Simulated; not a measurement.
Structure data:

```
Ag Au
1.0
     2.94021    0.00000    0.00000
     1.47010    2.54629    0.00000
     1.32698    0.60086    4.77091
Ag Au
1 1
Direct
  0.00000 0.00000 0.00000
  0.50000 0.50000 0.50000
```

Before looking at a picture, describe the arrangement of atoms.

Answer. The solid is AgAu. The symmetry is that of P-1 (No. 2), on a primitive triclinic lattice. Content of the cell: 1 Ag, 1 Au (Z = 1). Ag bonds to six Ag and six Au in a cuboctahedral arrangement (2.94 Å to Ag, 2.86 to 3.00 Å to Au). Au sits among six Ag and six Au in a cuboctahedral arrangement (2.86 to 3.00 Å to Ag, 2.94 Å to Au). The bonds build a three-dimensional framework.

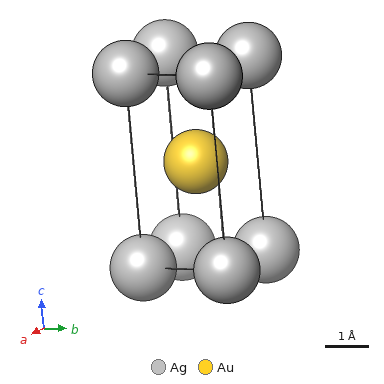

Spheres-only model, viewed slightly off an axis. The edges of the conventional unit cell are marked. Colours: silver light grey, gold yellow.

Starting structure: a structure listed in the Materials Project. Later steps of the study changed the cell or its atoms. It was set up as input for a calculation with the program.

Timing: the PBE single point behind this (6 atoms in its input) lasted 6.6 s of wall time on one thread (processor not recorded). The program was a development build.
